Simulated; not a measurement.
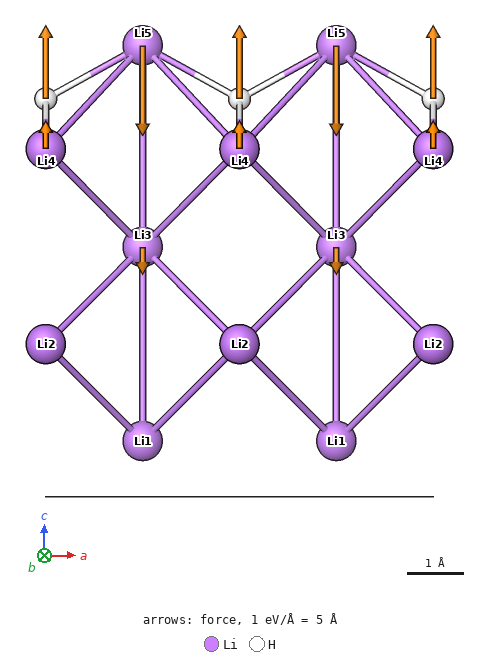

Starting geometry of a slab of composition Li$_{5}$H (cut from the Im-3m phase) with the computed forces as orange arrows. A ball-and-stick model of the 2 × 2 repeat of the cell, outlined in the plane, without the vacuum, seen along the b axis.

Case: H put at a bridge Li-Li site. The slab is the (1 0 0) face of Li with H on it. 2 atoms are held fixed.

Theory: DFT r2SCAN, scalar-relativistic, plane waves, PAW. Set-up: plane-wave cutoff 500 eV; k-point mesh 8 × 8 × 1; occupations gaussian; smearing width 0.1 eV; no spin polarisation; dipole correction; atoms relaxed in a fixed cell; force threshold 0.03 eV/Å; at most 70 steps.

What follows when this structure is relaxed?

Answer. It isn't relaxed: the largest force vector, on a Li atom, is 0.33 eV/Å. The atoms end up moving mostly along the starting forces (cosine between the two patterns 0.96). The atom that moves furthest is a Li atom (0.45 Å along the normal (−c)). By element the largest moves are Li 0.45 Å, H 0.28 Å. The cell stays as it was. Among the contacts that change: Li–Li 3.618 → 3.283 Å, Li–Li 3.083 → 2.840 Å, H–Li 1.986 → 1.754 Å, H–Li 1.958 → 2.107 Å. Among the angles between lasting bonds that change: Li–H–Li 122.2° → 164.8°, H–Li–H 122.2° → 164.8°, Li–Li–H 101.6° → 122.7°. After 4 geometry steps the energy has fallen by 0.105 eV per cell of the calculation. Largest force component left free by the constraints: 0.33 eV/Å at the start, 0.0053 eV/Å at the end. The run took of the order of 5 core-minutes on a shared host.

Limits of the set-up: the periodic images lie only 3.5 Å apart, so the values are limited by the cell's size.
